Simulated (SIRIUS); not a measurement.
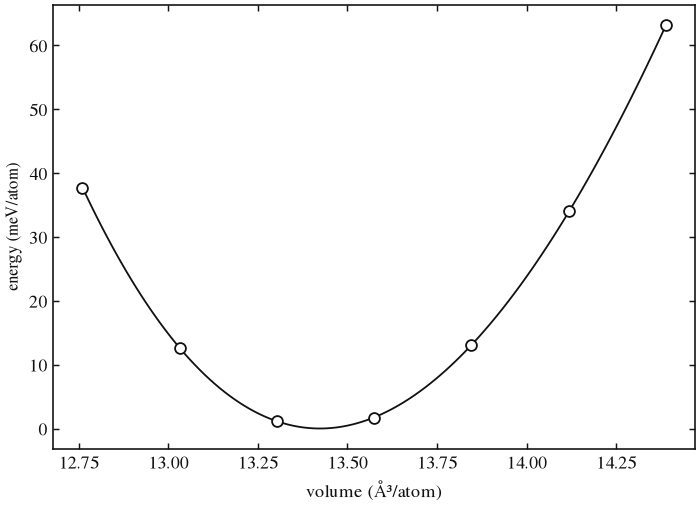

The figure shows the energy against volume.

Calculation (SIRIUS 7.12.0): all-electron LAPW DFT, no spin polarisation; energies at scaled volumes of the given cell, shape and fractions fixed, counted from the fit's minimum, third-order Birch-Murnaghan fit. Level: PBE with D3.

**For which of these solids was it computed?**
A. Ru, P6_3/mmc (No. 194)
B. Au, Fm-3m (No. 225)
C. As, R-3m (No. 166)

A, Ru: energy from 1.16 meV/atom to 63.22 meV/atom, V0 13.42 Å³/atom, B0 334 GPa. The others give: As, energy from 0.33 meV/atom to 43.08 meV/atom, V0 22.14 Å³/atom, B0 72.8 GPa; Au, energy from 0.07 meV/atom to 64.25 meV/atom, V0 17.22 Å³/atom, B0 156 GPa.

For As, limits of the calculation: the atomic fractions, and in a volume scan the shape, are frozen while scaling, which makes layered, chain and framework solids too stiff.

For Au, limits of the calculation: spin-orbit coupling left out, heavy elements.

For Ru, limits of the calculation: the atomic fractions, and in a volume scan the shape, are frozen while scaling, which makes layered, chain and framework solids too stiff.

Time and hardware: 3 timed runs behind this (PBE+D3 equation of state) needed 3.8 to 6.1 min of wall time each, on one thread of various AMD EPYC, Arm Neoverse and Intel Xeon processors. The hosts were shared with other jobs.
